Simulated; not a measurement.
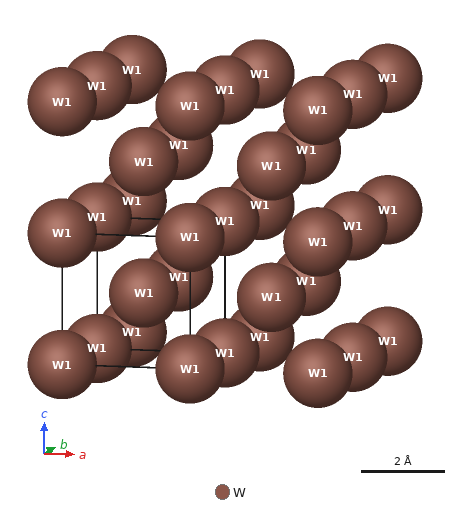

Reference structure: a symmetric starting cell of W. The picture is a spheres-only view of the conventional cell (2 times the calculation's cell), repeated 2 × 2 × 2 with one cell outlined, seen slightly off an axis. Lengths and directions refer to the drawn axes.

Computed with an electronic-structure code, DFT PBE, scalar-relativistic, plane waves, PAW. Settings: plane-wave cutoff 420 eV; k-point mesh 18 × 18 × 18; occupations gaussian; smearing width 0.1 eV; no spin polarisation.

Change: All lengths are scaled by +3.1 % (volume +9.5 %), the atoms keeping their fractional coordinates. No relaxation follows. The starting cell wasn't computed here and needn't be at equilibrium, so the pressure needn't be due to the change alone.

What does the calculation give for the changed structure?

Answer. Among the bonded contacts that change: W–W 2.767 → 2.851 Å. The space group stays Im-3m (No. 229). The pressure is −24.6 GPa (not all of it need come from the change, since the unchanged cell can be under pressure at this level too). All forces vanish by symmetry.

Drawn alike, the variant:

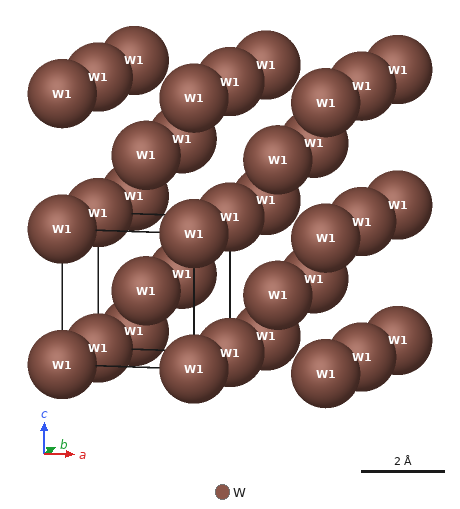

Timing: the PBE single point behind this took 2.2 s (wall time) on one thread (processor not recorded). The program was a development build.
